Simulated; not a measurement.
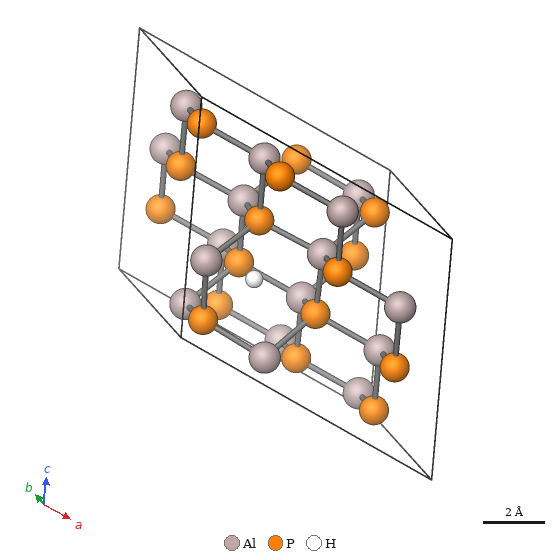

We look at a ball-and-stick model of the crystal slightly off an axis. The outline marks the supercell. The host is AlP, in a cell of 32 sites, and the cell carries a charge of +1.

> Which defect is modelled here, and what are its neighbours?

An interstitial hydrogen atom. It has no bonds drawn to it.

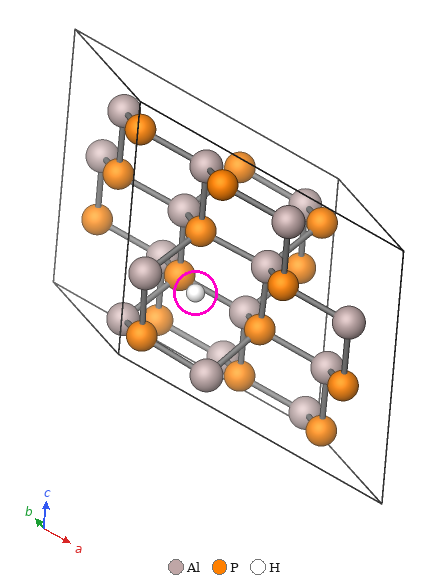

The same cell with a ring at the defect's site.

The atoms were relaxed in the host's cell with DFT PBE, scalar-relativistic, plane waves, PAW.

Time and hardware: the PBE relaxation behind this (33 atoms in its input) took 19 s (wall time) on 4 threads (processor not recorded). The program was a development build.
